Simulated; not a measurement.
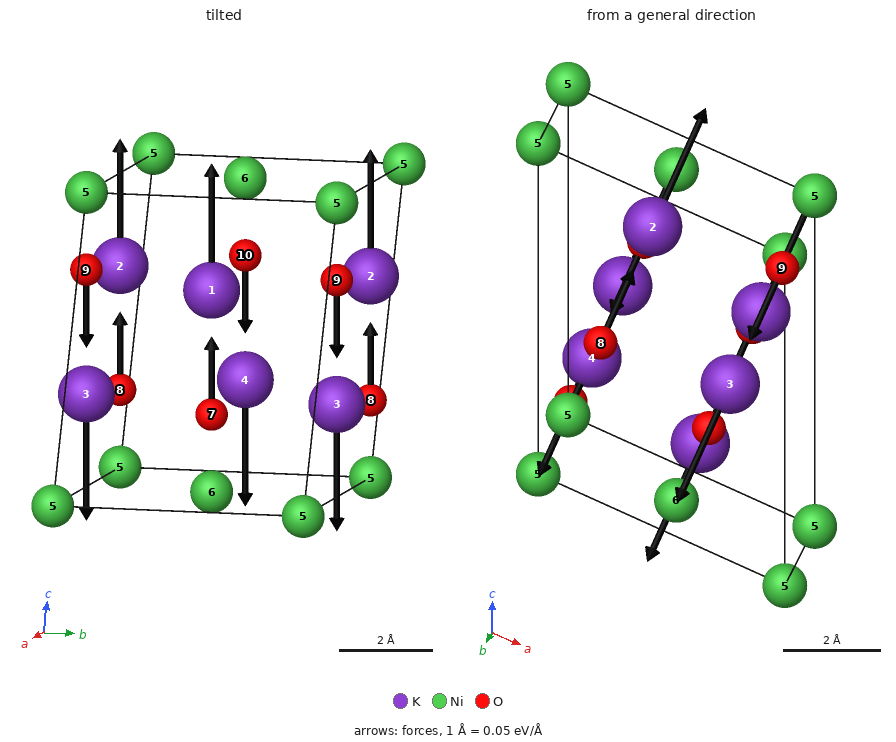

This spheres-only model is shown slightly off an axis and from a general direction. The edges of the cell (the run's own, in a reduced setting) are marked. The arrows are the computed forces on the atoms.

System: K2NiO2. Method used: unnamed code, DFT, PAW plane waves, r2SCAN. It ran with E_cut = 500 eV, k-points about 0.37 Å⁻¹ apart, Fermi-Dirac smearing of 0.08 eV, collinear spins.

Has this structure been optimised to equilibrium?

No. The atoms still feel forces of up to about 0.11 eV/Å, above a usual threshold of 0.01 to 0.03 eV/Å.

Which atom is furthest from force balance?

All K atoms, about 0.11 eV/Å.

Note that this is a structure as deposited in the Crystallography Open Database, and that it hasn't been relaxed. An electronic-structure calculation with the program was run on it.

Timing: the run behind this (10 atoms in its input) needed 3.8 min of wall time on 2 threads (processor not recorded). The program was a development build.
